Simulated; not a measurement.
**Geometry relaxation of NiSi23C24 (charge +1) (part 3 of 3)**

NiSi23C24 (defect cell, 48 atoms in the cell, total charge +1); DFT PBE, scalar-relativistic, plane waves, PAW, spin-polarised; cutoff 420 eV, 2×2×2 k-mesh, Gaussian smearing of 0.01 eV, collinear spins. The structure derives from a Materials Project entry. It belongs to a series of runs on one base structure; here: Ni on a Si site (b), charge +1, atoms relaxed at the host's cell, started again with a moment of 3 μB.

Trajectory as extended XYZ (Å, eV, eV/Å), 2 frames, from step=1 to step=2:
```
48
Lattice="-6.1839 0.0000 -5.0743 3.0919 5.3554 -5.0743 3.0919 -5.3554 -5.0743" Properties=species:S:1:pos:R:3:forces:R:3 step=1 energy=-26501.21352
Ni   -1.5460   -0.8926   -7.6032    0.0000   0.0000   0.0011
Si   -1.5460   -0.8926   -2.5373    0.0000   0.0000   0.0089
Si   -0.0181   -3.5813   -7.5985   -0.0080  -0.0032   0.0086
Si    1.5455   -0.8714   -2.5242    0.0012   0.0085   0.0086
Si    0.0186    1.7750   -7.5985    0.0068  -0.0053   0.0086
Si   -0.0038    1.7917   -2.5399   -0.0034  -0.0004   0.0011
Si   -3.0790   -3.5845   -7.5995    0.0095  -0.0018   0.0002
Si   -1.5497    4.4563   -7.6142    0.0021  -0.0027   0.0011
Si    1.5519   -0.8742   -7.5995   -0.0031   0.0091   0.0002
Si    3.0995    1.7852   -7.6142    0.0013   0.0032   0.0011
Si   -3.1108    1.7811   -7.5995   -0.0063  -0.0073   0.0002
Si    4.6379   -0.8926   -7.6199    0.0000   0.0000   0.0052
Si    0.0184   -1.7940   -5.0831   -0.0116   0.0018  -0.0013
Si    3.0889    3.5672   -5.0806   -0.0038   0.0028   0.0054
Si    1.5501   -4.4639   -5.0806   -0.0005  -0.0047   0.0054
Si   -3.1088   -1.7966   -5.0831    0.0074   0.0092  -0.0013
Si    1.5459    0.8957   -5.0739    0.0045   0.0122  -0.0021
Si   -4.6406    0.8909   -5.0739   -0.0128  -0.0021  -0.0021
Si    1.5487    0.8911  -10.1482    0.0083  -0.0100  -0.0021
Si   -0.0012    3.5744   -5.0806    0.0044   0.0019   0.0054
Si    3.0984   -1.7855   -5.0909   -0.0054  -0.0069  -0.0119
Si   -1.5495    0.8871  -10.1652   -0.0033   0.0081  -0.0119
Si   -1.5475    0.9129   -5.0831    0.0043  -0.0110  -0.0013
Si   -0.0029   -1.7793  -10.1652    0.0087  -0.0012  -0.0119
C    -1.5460   -0.8926   -5.6547    0.0000   0.0000  -0.0112
C     1.5460    4.4628   -5.7099    0.0000   0.0000  -0.0022
C     0.0018   -3.5754   -5.7037    0.0003   0.0028  -0.0003
C    -4.6433   -0.8916   -5.7037    0.0023  -0.0016  -0.0003
C     0.0036    1.7893   -5.7037   -0.0025  -0.0012  -0.0003
C     3.0932   -3.5718   -5.7080   -0.0006   0.0022  -0.0017
C     0.0007    1.7774  -10.7767    0.0042  -0.0016   0.0061
C     1.5466   -0.8908  -10.7823   -0.0016  -0.0016  -0.0017
C     1.5523   -0.8881   -5.7024   -0.0007   0.0044   0.0061
C     3.0900    1.7848   -5.7080    0.0022  -0.0006  -0.0017
C    -3.0990    1.7884   -5.7024   -0.0034  -0.0028   0.0061
C    -1.5460   -0.8926  -10.7915    0.0000   0.0000   0.0171
C     0.0296   -1.8003   -8.2591   -0.0058   0.0029  -0.0005
C     0.0071   -1.7839   -3.1734    0.0050  -0.0017  -0.0091
C    -1.5506    0.8981   -3.1734   -0.0010   0.0051  -0.0091
C    -3.1198   -1.8032   -8.2591    0.0054   0.0036  -0.0005
C     1.5542    0.8954   -8.2436    0.0026   0.0081  -0.0034
C     1.5394    0.8983   -3.1693   -0.0083  -0.0018  -0.0034
C    -1.5476   -4.4714   -8.2436    0.0057  -0.0063  -0.0034
C    -0.0025    3.5635   -8.2477   -0.0039  -0.0035  -0.0091
C     3.0864   -1.7819   -8.2497   -0.0017   0.0003   0.0025
C     4.6434    0.8958   -8.2497    0.0011   0.0014   0.0025
C    -1.5477    0.9258   -8.2591    0.0004  -0.0065  -0.0005
C    -3.0919    3.5639   -8.2497    0.0006  -0.0016   0.0025
48
Lattice="-6.1839 0.0000 -5.0743 3.0919 5.3554 -5.0743 3.0919 -5.3554 -5.0743" Properties=species:S:1:pos:R:3:forces:R:3 step=2 energy=-26501.21353
Ni   -1.5460   -0.8926   -7.6032    0.0000   0.0000   0.0009
Si   -1.5460   -0.8926   -2.5373    0.0000   0.0000   0.0091
Si   -0.0181   -3.5813   -7.5985   -0.0081  -0.0031   0.0087
Si    1.5455   -0.8714   -2.5242    0.0014   0.0086   0.0087
Si    0.0186    1.7750   -7.5985    0.0067  -0.0055   0.0087
Si   -0.0038    1.7917   -2.5399   -0.0033  -0.0003   0.0011
Si   -3.0790   -3.5845   -7.5995    0.0095  -0.0018   0.0001
Si   -1.5497    4.4563   -7.6142    0.0020  -0.0027   0.0011
Si    1.5519   -0.8742   -7.5995   -0.0032   0.0091   0.0001
Si    3.0995    1.7852   -7.6142    0.0014   0.0031   0.0011
Si   -3.1108    1.7811   -7.5995   -0.0063  -0.0073   0.0001
Si    4.6379   -0.8926   -7.6199    0.0000   0.0000   0.0052
Si    0.0184   -1.7940   -5.0831   -0.0111   0.0015  -0.0014
Si    3.0889    3.5672   -5.0806   -0.0038   0.0029   0.0055
Si    1.5501   -4.4639   -5.0806   -0.0006  -0.0048   0.0055
Si   -3.1088   -1.7966   -5.0831    0.0068   0.0089  -0.0014
Si    1.5459    0.8957   -5.0739    0.0045   0.0122  -0.0021
Si   -4.6406    0.8909   -5.0739   -0.0128  -0.0022  -0.0021
Si    1.5487    0.8911  -10.1482    0.0083  -0.0100  -0.0021
Si   -0.0012    3.5744   -5.0806    0.0044   0.0019   0.0055
Si    3.0984   -1.7855   -5.0909   -0.0054  -0.0069  -0.0119
Si   -1.5495    0.8871  -10.1652   -0.0033   0.0081  -0.0119
Si   -1.5475    0.9129   -5.0831    0.0043  -0.0103  -0.0014
Si   -0.0029   -1.7793  -10.1652    0.0087  -0.0012  -0.0119
C    -1.5460   -0.8926   -5.6547    0.0000   0.0000  -0.0116
C     1.5460    4.4628   -5.7099    0.0000   0.0000  -0.0020
C     0.0018   -3.5754   -5.7037    0.0003   0.0027  -0.0004
C    -4.6433   -0.8916   -5.7037    0.0022  -0.0016  -0.0004
C     0.0036    1.7893   -5.7037   -0.0025  -0.0011  -0.0004
C     3.0932   -3.5718   -5.7080   -0.0006   0.0023  -0.0016
C     0.0007    1.7774  -10.7767    0.0041  -0.0017   0.0061
C     1.5466   -0.8908  -10.7823   -0.0017  -0.0016  -0.0016
C     1.5523   -0.8881   -5.7024   -0.0006   0.0044   0.0061
C     3.0900    1.7848   -5.7080    0.0023  -0.0007  -0.0016
C    -3.0990    1.7884   -5.7024   -0.0035  -0.0027   0.0061
C    -1.5460   -0.8926  -10.7915    0.0000   0.0000   0.0171
C     0.0296   -1.8003   -8.2591   -0.0057   0.0029  -0.0003
C     0.0071   -1.7839   -3.1734    0.0050  -0.0017  -0.0090
C    -1.5506    0.8981   -3.1734   -0.0010   0.0052  -0.0090
C    -3.1198   -1.8032   -8.2591    0.0053   0.0035  -0.0003
C     1.5542    0.8954   -8.2436    0.0026   0.0079  -0.0034
C     1.5394    0.8983   -3.1693   -0.0081  -0.0017  -0.0034
C    -1.5476   -4.4714   -8.2436    0.0056  -0.0062  -0.0034
C    -0.0025    3.5635   -8.2477   -0.0040  -0.0035  -0.0090
C     3.0864   -1.7819   -8.2497   -0.0017   0.0003   0.0025
C     4.6434    0.8958   -8.2497    0.0011   0.0013   0.0025
C    -1.5477    0.9258   -8.2591    0.0004  -0.0064  -0.0003
C    -3.0919    3.5639   -8.2497    0.0006  -0.0016   0.0025
```

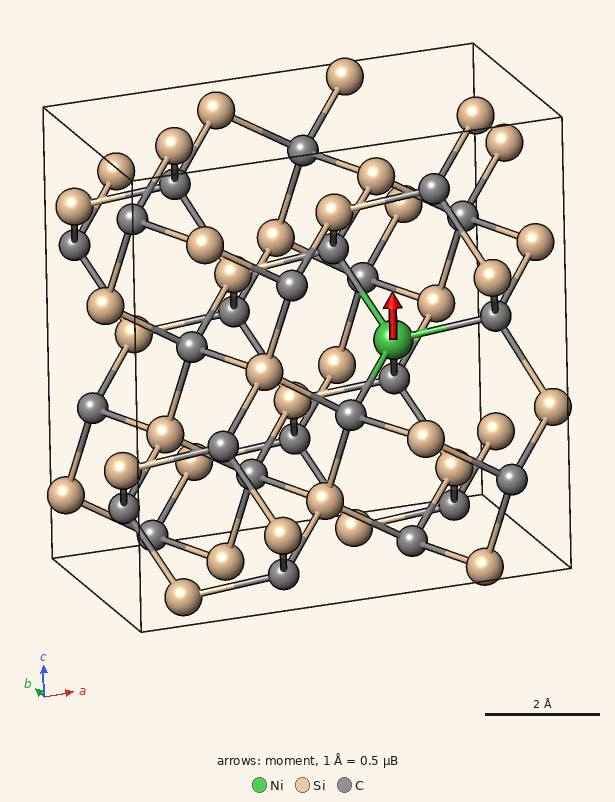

Magnetic moments of the sites as red arrows (ball-and-stick view of the cell of the calculation, seen slightly off an axis); small moments hardly show. The run is collinear, so the axis drawn is arbitrary. Site moments: Ni1 (0.43 μB); C25 (0.07 μB). They are counted near the atoms and needn't add up to the moment of the cell. Atoms are counted from 1 in the order of the input.

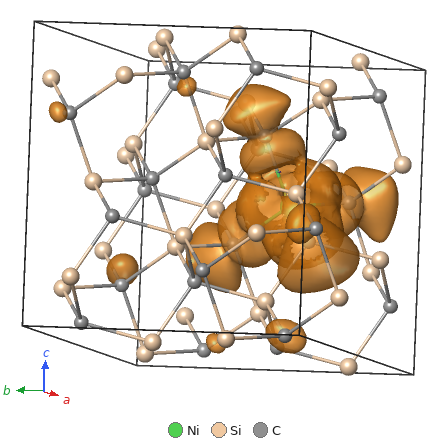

Isosurfaces of the magnetisation density (up minus down) at +0.006 (orange) and −0.006 e/Å³ (purple), seen at an oblique angle. Sticks mark near contacts. The outline is the calculation cell. The largest spin moments sit on Ni: +0.4 μB in one cell of 48 atoms: a single local moment. The cell of the calculation (48 atoms) carries 1.0 μB net. In a PAW calculation such maps are meaningful between the atoms, not at the nuclei.

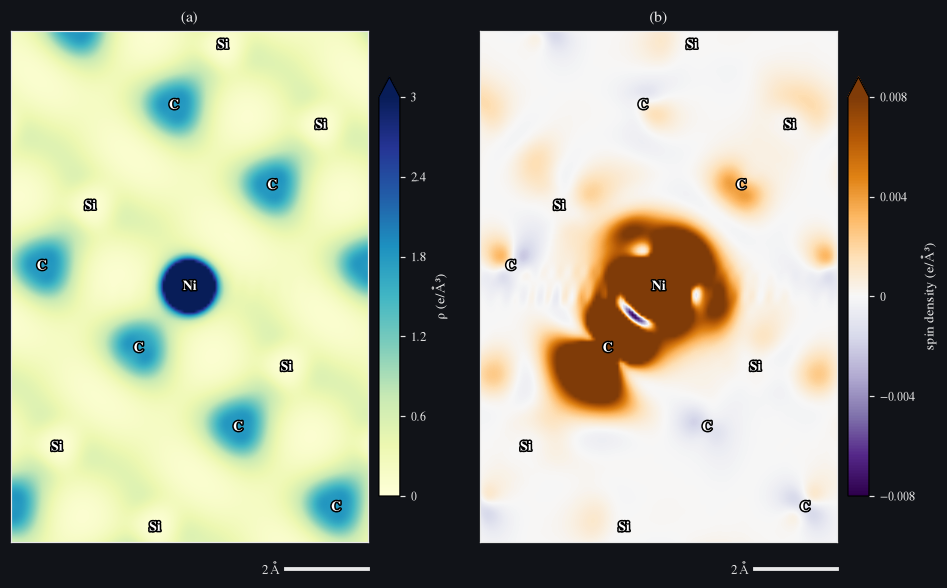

(a) valence charge density (pseudo); (b) spin density (up minus down) on the (101̄) plane of the calculation cell. The plane passes through Ni, Si and C nuclei. Si–C (1.90 Å): ρ is about 0.87 e/Å³ halfway. Ni–C (1.95 Å): the density is about 0.78 e/Å³ at the midpoint. Away from the nuclei the density in this plane falls to 0.08 e/Å³ at its lowest. The largest spin moments sit on Ni: +0.4 μB in one cell of 48 atoms: a single local moment. The cell of the calculation (48 atoms) carries 1.0 μB net.

The run was set up as follows.

The input:
```yaml
crystal:
  lattice:
    - [-6.1838730361, 0.0, -5.0742922873]
    - [3.0919365181, 5.3553911431, -5.0742922873]
    - [3.0919365181, -5.3553911431, -5.0742922873]
  atoms:
    - { symbol: Ni, position: [0.6661251022, 0.3327917688, 0.4994584355], spin: 3.0 }
    - { symbol: Si, position: [0.333341483, 8.1497e-06, 0.1666748163] }
    - { symbol: Si, position: [0.5011020267, 0.1638158149, 0.8325380107] }
    - { symbol: Si, position: [-0.0007953227, 0.1677686934, 0.3304824816] }
    - { symbol: Si, position: [0.4971491483, 0.665871344, 0.33443536] }
    - { symbol: Si, position: [0.1672559171, 0.333916203, -0.0006376112] }
    - { symbol: Si, position: [0.8311516593, -0.0014209588, 0.6679109206] }
    - { symbol: Si, position: [0.6672495363, 0.8326957222, 0.0005892504] }
    - { symbol: Si, position: [0.3319123745, 0.5012442539, 0.6644849926] }
    - { symbol: Si, position: [0.1660290555, 0.8339225837, 0.5005828697] }
    - { symbol: Si, position: [0.8345775873, 0.497818326, 0.1652457078] }
    - { symbol: Si, position: [0.0005565905, 0.6672232572, 0.8338899239] }
    - { symbol: Si, position: [0.3319296528, 0.1674053082, 0.5023962142] }
    - { symbol: Si, position: [0.0007422489, 0.8332987602, 0.1672077552] }
    - { symbol: Si, position: [0.1666320935, 0.0005410885, 0.8340755822] }
    - { symbol: Si, position: [0.6690628808, -0.0014036806, 0.3340719749] }
    - { symbol: Si, position: [0.1666491944, 0.5002626858, 0.3330094719] }
    - { symbol: Si, position: [0.8335960192, 0.1663428052, -1.74723e-05] }
    - { symbol: Si, position: [0.4996761386, 0.8333158611, 0.6669293525] }
    - { symbol: Si, position: [0.3338744219, 0.6674089156, -3.45732e-05] }
    - { symbol: Si, position: [0.000388253, 0.334737676, 0.6681400411] }
    - { symbol: Si, position: [0.8348067078, 0.6670549197, 0.5014043427] }
    - { symbol: Si, position: [0.5007386416, 0.3357295475, 0.1652629861] }
    - { symbol: Si, position: [0.6680710094, 0.5014733745, 0.8337215864] }
    - { symbol: C, position: [0.5381252431, 0.2047919098, 0.3714585765] }
    - { symbol: C, position: [0.2084227941, 0.8750894607, 0.0417561274] }
    - { symbol: C, position: [0.3744804853, 0.0409605751, 0.7085951011] }
    - { symbol: C, position: [0.8752617678, 0.041147152, 0.2076272417] }
    - { symbol: C, position: [0.3742939084, 0.5419284344, 0.2078138186] }
    - { symbol: C, position: [0.0414957985, 0.2082218771, 0.8751675441] }
    - { symbol: C, position: [0.7078529271, 0.8739078998, 0.5420156272] }
    - { symbol: C, position: [0.5415552104, 0.7085008774, 0.8748291319] }
    - { symbol: C, position: [0.2072412331, 0.3753489606, 0.5411862604] }
    - { symbol: C, position: [0.0418342107, 0.7081624652, 0.3748885438] }
    - { symbol: C, position: [0.7086822939, 0.3745195937, 0.0405745664] }
    - { symbol: C, position: [0.8755646936, 0.5422313603, 0.708898027] }
    - { symbol: C, position: [0.5393524662, 0.3760605912, 0.7122187433] }
    - { symbol: C, position: [0.2076931093, 0.0422938046, 0.375400743] }
    - { symbol: C, position: [0.3756271379, 0.2087340763, 0.0410264426] }
    - { symbol: C, position: [0.8788854099, 0.2060191329, 0.5427272578] }
    - { symbol: C, position: [0.3739705336, 0.7089023635, 0.5417012402] }
    - { symbol: C, position: [0.0422356969, 0.3750345736, 0.2073038669] }
    - { symbol: C, position: [0.7083679069, 0.0406372002, 0.8755690302] }
    - { symbol: C, position: [0.5420674097, 0.8743597759, 0.2089604712] }
    - { symbol: C, position: [0.2091892446, 0.541923459, 0.8746607158] }
    - { symbol: C, position: [0.0413273825, 0.8758559112, 0.7085901256] }
    - { symbol: C, position: [0.7093939245, 0.5455520766, 0.3726857995] }
    - { symbol: C, position: [0.8752567923, 0.7079940492, 0.0425225779] }
  host:
    lattice:
      - [3.0919365181, 0.0, 0.0]
      - [-1.545968259, 2.6776955715, 0.0]
      - [0.0, 0.0, 5.0742922873]
    atoms:
      - { symbol: Si, position: [0.3333333333, 0.6666666667, 0.4995817071] }
      - { symbol: Si, position: [0.6666666667, 0.3333333333, 0.9995817071] }
      - { symbol: C, position: [0.3333333333, 0.6666666667, 0.8754182929] }
      - { symbol: C, position: [0.6666666667, 0.3333333333, 0.3754182929] }
total_charge: 1
basis:
  ecutwfc: 420
  xc_grid: 2
kpoints:
  mp_grid: { grid: [2, 2, 2], shift: [0.5, 0.5, 0.5] }
hamiltonian:
  xc: pbe
scf:
  occupations: { method: gaussian, width: 0.01 }
output:
  forces: true
  stress: false
  eigenvalues: true
  populations: true
  charged_corrections:
    defect_position: [0.6668061, 0.33347276, 0.50013943]
    epsilon: [[10.2135, 0.0, 0.0], [0.0, 10.2135, 0.0], [0.0, 0.0, 11.3833]]
  write_density: true
  write_potential: true
  elf: true
  volumetric_format: npy
magnetization:
  spin_polarized: true
relax:
  adjacent_minimum: "off"
  f_tol: 0.025
  max_steps: 45
```

Launch command:
```bash
dft run input.yaml --threads 4 --pin off --max-ram 6144MiB --backend cpu --events-out ev --progress --plain --runs-dir out
```

Key numbers:

| quantity | value |
| --- | --- |
| outcome | converged |
| electrons treated | 205 |
| free energy | −26501.2135 eV |
| Fermi energy | 9.910 eV |
| gap on the k-point mesh | 0.16 eV |
| net moment of the cell | 1.00 μB |
| integrated absolute moment | 1.07 μB |
| final volume | 504.14 Å³ |
| largest force (length of the vector) at the end | 0.017 eV/Å |
| hardware | 4 threads of an x86-64 CPU, shared host |
| wall time | 21 s (CPU time 78 s) |
| peak memory | 1.8 GiB |
